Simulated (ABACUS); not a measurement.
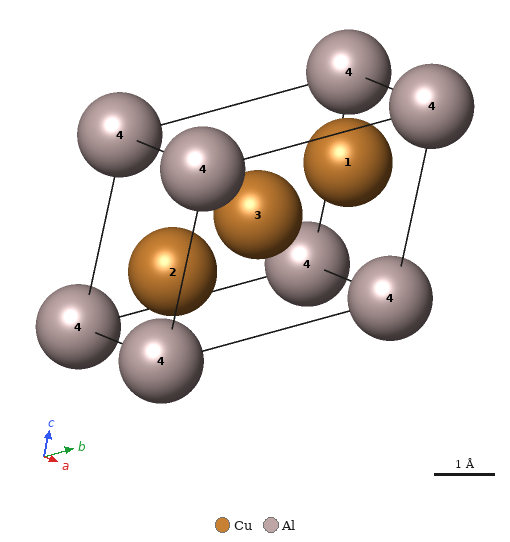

**Figure 1.** The input geometry (spheres-only view of the cell of the calculation, seen slightly off an axis; atoms are numbered from 1 in the order of the input). An atom can appear more than once, as a periodic image.

**AlCu$_{3}$: single-point calculation (part 1 of 2)**

System: AlCu$_{3}$ (P1, 4 atoms in the cell).
Method: Kohn-Sham DFT of a periodic cell, PBEsol, PseudoDojo NC SR 0.4.1 PBEsol standard, no spin polarisation (ABACUS 3.10.1).

The structure derives from a Materials Project entry. It belongs to a series of runs on one base structure; here: atoms moved at random by about 0.05 A.

## Output
```
ABACUS v3.10.1

               Atomic-orbital Based Ab-initio Computation at UStc

 ------------------------------------------------------------------------------------

 READING GENERAL INFORMATION
                           global_out_dir = OUT.AlCu3/
                           global_in_card = INPUT
                               pseudo_dir = ./
                              orbital_dir =
                                    DSIZE = 4
                                    GSIZE = 1

 READING UNITCELL INFORMATION
                                    ntype = 2
                  lattice constant (Bohr) = 1.88973
              lattice constant (Angstrom) = 1

 READING ATOM TYPE 1
                               atom label = Cu
                      L=0, number of zeta = 1
                      L=1, number of zeta = 1
                      L=2, number of zeta = 1
             number of atom for this type = 3

 READING ATOM TYPE 2
                               atom label = Al
                      L=0, number of zeta = 1
                      L=1, number of zeta = 1
                      L=2, number of zeta = 1
             number of atom for this type = 1

                        TOTAL ATOM NUMBER = 4
DIRECT COORDINATES
    atom                   x                   y                   z     mag                  vx                  vy                  vz
taud_Cu1            0.7572080000        0.7514350000        0.7481560000  0.0000        0.0000000000        0.0000000000        0.0000000000
taud_Cu2            0.2556330000        0.2569450000        0.2513670000  0.0000        0.0000000000        0.0000000000        0.0000000000
taud_Cu3            0.4894280000        0.4982750000        0.5108770000  0.0000        0.0000000000        0.0000000000        0.0000000000
taud_Al1            0.9941870000        0.9840450000        0.0065840000  0.0000        0.0000000000        0.0000000000        0.0000000000

                          Volume (Bohr^3) = 325.105
                             Volume (A^3) = 48.1755

 Lattice vectors: (Cartesian coordinate: in unit of a_0)
                   +0            +2.88801            +2.88801
             +2.88801                  +0            +2.88801
             +2.88801            +2.88801                  +0
 Reciprocal vectors: (Cartesian coordinate: in unit of 2 pi/a_0)
             -0.17313            +0.17313            +0.17313
             +0.17313            -0.17313            +0.17313
             +0.17313            +0.17313            -0.17313
 The esolver type has been set to : ksdft_pw

                PAO radial cut off (Bohr) = 7

 Read in pseudopotential file is Cu.upf
                     pseudopotential type = NC
          exchange-correlation functional = PBESOL
                 nonlocal core correction = 1
                        valence electrons = 19
                                     lmax = 2
                           number of zeta = 4
                     number of projectors = 6
                           L of projector = 0
                           L of projector = 0
                           L of projector = 1
                           L of projector = 1
                           L of projector = 2
                           L of projector = 2
                PAO radial cut off (Bohr) = 7

 Read in pseudopotential file is Al.upf
                     pseudopotential type = NC
          exchange-correlation functional = PBESOL
                 nonlocal core correction = 1
                        valence electrons = 3
                                     lmax = 2
                           number of zeta = 2
                     number of projectors = 6
                           L of projector = 0
                           L of projector = 0
                           L of projector = 1
                           L of projector = 1
                           L of projector = 2
                           L of projector = 2
     initial pseudo atomic orbital number = 34

 SETUP THE ELECTRONS NUMBER
            electron number of element Cu = 19
      total electron number of element Cu = 57
            electron number of element Al = 3
      total electron number of element Al = 3
            AUTOSET number of electrons:  = 60
                           occupied bands = 30
                                   NBANDS = 36
                                   NLOCAL = 36

%%%%%%%%%%%%%%%%%%%%%%%%%%%%%%%%%%%%%%%%%%%%%%%%%%%%%%%%%%%%%%%%%%%%%%%%%%%%%%%%%%%%%%%%%%%%%%%%%%%%%%%%%%
 Warning: the number of valence electrons in pseudopotential > 11 for Cu: [Ar] 3d10 4s1
 Pseudopotentials with additional electrons can yield (more) accurate outcomes, but may be less efficient.
 If you're confident that your chosen pseudopotential is appropriate, you can safely ignore this warning.
%%%%%%%%%%%%%%%%%%%%%%%%%%%%%%%%%%%%%%%%%%%%%%%%%%%%%%%%%%%%%%%%%%%%%%%%%%%%%%%%%%%%%%%%%%%%%%%%%%%%%%%%%%

 SETUP THE PLANE WAVE BASIS
 energy cutoff for charge/potential (unit:Ry) = 368
            fft grid for charge/potential = [ 48, 48, 48 ]
                        fft grid division = [ 1, 1, 1 ]
        big fft grid for charge/potential = [ 48, 48, 48 ]
                                     nbxx = 110592
                                     nrxx = 110592

 SETUP PLANE WAVES FOR CHARGE/POTENTIAL
                    number of plane waves = 38781
                         number of sticks = 1507

 PARALLEL PW FOR CHARGE/POTENTIAL
     PROC   COLUMNS(POT)             PW
        1           1507          38781
 --------------- sum -------------------
        1           1507          38781
                            number of |g| = 373
                                  max |g| = 33.211
                                  min |g| = 0

----------- Double Check Mixing Parameters Begin ------------
mixing_type: broyden
mixing_beta: 0.7
mixing_gg0: 1
mixing_gg0_min: 0.1
mixing_ndim: 8
----------- Double Check Mixing Parameters End ------------

 LATTICE VECTORS: (CARTESIAN COORDINATE: IN UNIT OF A0)
                   +0            +2.88801            +2.88801
             +2.88801                  +0            +2.88801
             +2.88801            +2.88801                  +0
                       right hand lattice = 1
                                   NORM_A = 4.08426
                                   NORM_B = 4.08426
                                   NORM_C = 4.08426
                           ALPHA (DEGREE) = 60
                           BETA  (DEGREE) = 60
                           GAMMA (DEGREE) = 60

 The lattice vectors have been changed (STRU_SIMPLE.cif)

(for optimal symmetric configuration:)
                             BRAVAIS TYPE = 3
                     BRAVAIS LATTICE NAME = 03. Cubic F (face-centered)
                                    ibrav = 3
                                    IBRAV = 3
                                  BRAVAIS = FACE CENTERED CUBIC
                       LATTICE CONSTANT A = 5.77602
Original cell was already a primitive cell.
                        ROTATION MATRICES = 48
              PURE POINT GROUP OPERATIONS = 1
                   SPACE GROUP OPERATIONS = 1
                              POINT GROUP = C_1
               POINT GROUP IN SPACE GROUP = C_1

 SETUP K-POINTS
                                    nspin = 1
                   Input type of k points = Monkhorst-Pack(Gamma)
                                   nkstot = 512
                       right hand lattice = 1
(for reciprocal lattice: )
                             BRAVAIS TYPE = 2
                     BRAVAIS LATTICE NAME = 02. Cubic I (body-centered)
                                    ibrav = 2
                       right hand lattice = 1
(for k-lattice: )
                             BRAVAIS TYPE = 2
                     BRAVAIS LATTICE NAME = 02. Cubic I (body-centered)
                                    ibrav = 2
                       right hand lattice = 1
                        ROTATION MATRICES = 48
                               nkstot_ibz = 260
K-POINTS REDUCTION ACCORDING TO SYMMETRY
     IBZ    DIRECT_X    DIRECT_Y    DIRECT_Z  WEIGHT  ibz2bz
       1  0.00000000  0.00000000  0.00000000  0.0020       0
       2  0.12500000  0.00000000  0.00000000  0.0039       1
       3  0.25000000  0.00000000  0.00000000  0.0039       2
       4  0.37500000  0.00000000  0.00000000  0.0039       3
       5  0.50000000  0.00000000  0.00000000  0.0020       4
       6  0.00000000  0.12500000  0.00000000  0.0039       8
       7  0.12500000  0.12500000  0.00000000  0.0039       9
       8  0.25000000  0.12500000  0.00000000  0.0039      10
       9  0.37500000  0.12500000  0.00000000  0.0039      11
      10  0.50000000  0.12500000  0.00000000  0.0039      12
      11  0.37500000 -0.12500000  0.00000000  0.0039      13
      12  0.25000000 -0.12500000  0.00000000  0.0039      14
      13 -0.12500000  0.12500000  0.00000000  0.0039      15
      14  0.00000000  0.25000000  0.00000000  0.0039      16
      15  0.12500000  0.25000000  0.00000000  0.0039      17
      16  0.25000000  0.25000000  0.00000000  0.0039      18
      17  0.37500000  0.25000000  0.00000000  0.0039      19
      18  0.50000000  0.25000000  0.00000000  0.0039      20
      19  0.37500000 -0.25000000  0.00000000  0.0039      21
      20 -0.25000000  0.25000000  0.00000000  0.0039      22
      21 -0.12500000  0.25000000  0.00000000  0.0039      23
      22  0.00000000  0.37500000  0.00000000  0.0039      24
      23  0.12500000  0.37500000  0.00000000  0.0039      25
      24  0.25000000  0.37500000  0.00000000  0.0039      26
      25  0.37500000  0.37500000  0.00000000  0.0039      27
      26  0.50000000  0.37500000  0.00000000  0.0039      28
      27 -0.37500000  0.37500000  0.00000000  0.0039      29
      28 -0.25000000  0.37500000  0.00000000  0.0039      30
      29 -0.12500000  0.37500000  0.00000000  0.0039      31
      30  0.00000000  0.50000000  0.00000000  0.0020      32
[... 230 further k points ...]

                               nkstot now = 260
[... K-POINTS DIRECT COORDINATES: 260 rows ...]

           k-point number in this process = 65
       minimum distributed K point number = 65
[... stars of the k points ...]

[... K-POINTS CARTESIAN COORDINATES: 65 rows ...]

[... K-POINTS DIRECT COORDINATES: 65 rows ...]

 SETUP PLANE WAVES FOR WAVE FUNCTIONS
     energy cutoff for wavefunc (unit:Ry) = 92
              fft grid for wave functions = [ 48, 48, 48 ]
                    number of plane waves = 5817
                         number of sticks = 433

 PARALLEL PW FOR WAVE FUNCTIONS
     PROC   COLUMNS(POT)             PW
        1            433           5817
 --------------- sum -------------------
        1            433           5817

 SETUP NONLOCAL PSEUDOPOTENTIALS IN PLANE WAVE BASIS
 Cu non-local projectors:
 projector 1 L=0
 projector 2 L=0
 projector 3 L=1
 projector 4 L=1
 projector 5 L=2
 projector 6 L=2
 Al non-local projectors:
 projector 1 L=0
 projector 2 L=0
 projector 3 L=1
 projector 4 L=1
 projector 5 L=2
 projector 6 L=2
      TOTAL NUMBER OF NONLOCAL PROJECTORS = 72

 Init Non-Local PseudoPotential table :
 Init Non-Local-Pseudopotential done.

                                     npwx = 4909

 Make real space PAO into reciprocal space.
       max mesh points in Pseudopotential = 701
     dq(describe PAO in reciprocal space) = 0.01
                                    max q = 1155

 number of pseudo atomic orbitals for Cu is 4
WARNING: norm of atomic wavefunction # 3 of atomic type Cu is 0.999944, renormalized
WARNING: norm of atomic wavefunction # 4 of atomic type Cu is 0.996041, renormalized

 number of pseudo atomic orbitals for Al is 2
WARNING: norm of atomic wavefunction # 1 of atomic type Al is 0.99922, renormalized
WARNING: norm of atomic wavefunction # 2 of atomic type Al is 0.98516, renormalized

 -------------------------------------------
 SELF-CONSISTENT
 -------------------------------------------
                                 init_chg = atomic

 PW ALGORITHM --------------- ION=   1  ELEC=   1--------------------------------

 Density error is 1.50211870993
                          Error Threshold = 0.01
----------------------------------------------------------
     Energy           Rydberg                 eV
----------------------------------------------------------
 E_KohnSham     -1140.6228962258     -15518.9706579339
 E_Harris       -1183.7910922319     -16106.3040959981
 E_Fermi        1.2665585854         17.2324136121
----------------------------------------------------------

 PW ALGORITHM --------------- ION=   1  ELEC=   2--------------------------------

 Density error is 2.49909145035
                          Error Threshold = 0.00250353118321
----------------------------------------------------------
     Energy           Rydberg                 eV
----------------------------------------------------------
 E_KohnSham     -1141.0781742982     -15525.1650338930
 E_Harris       -1086.9587338627     -14788.8322713988
 E_Fermi        1.0838474286         14.7465007919
----------------------------------------------------------

 PW ALGORITHM --------------- ION=   1  ELEC=   3--------------------------------

 Density error is 0.0240424461191
                          Error Threshold = 0.00250353118321
----------------------------------------------------------
     Energy           Rydberg                 eV
----------------------------------------------------------
 E_KohnSham     -1141.4334130791     -15529.9983054630
 E_Harris       -1136.1141507301     -15457.6260283606
 E_Fermi        1.1464278130         15.5979506025
----------------------------------------------------------

 PW ALGORITHM --------------- ION=   1  ELEC=   4--------------------------------

 Density error is 0.00109049364674
                          Error Threshold = 4.00707435319e-05
----------------------------------------------------------
     Energy           Rydberg                 eV
----------------------------------------------------------
 E_KohnSham     -1141.4408301606     -15530.0992200338
 E_Harris       -1142.3811263234     -15542.8926056566
 E_Fermi        1.1578427805         15.7532592033
----------------------------------------------------------

 PW ALGORITHM --------------- ION=   1  ELEC=   5--------------------------------

 Density error is 0.0010037540079
                          Error Threshold = 1.81748941123e-06
----------------------------------------------------------
     Energy           Rydberg                 eV
----------------------------------------------------------
 E_KohnSham     -1141.4410037338     -15530.1015816194
 E_Harris       -1141.2953974435     -15528.1205064064
 E_Fermi        1.1559684652         15.7277578348
----------------------------------------------------------

 PW ALGORITHM --------------- ION=   1  ELEC=   6--------------------------------

 Density error is 0.000113743037349
                          Error Threshold = 1.67292334651e-06
----------------------------------------------------------
     Energy           Rydberg                 eV
----------------------------------------------------------
 E_KohnSham     -1141.4411303449     -15530.1033042518
 E_Harris       -1141.1088750259     -15525.5827387222
 E_Fermi        1.1553803038         15.7197554890
```

The command was `OMP_NUM_THREADS=1 mpirun -np 4 abacus > log`.
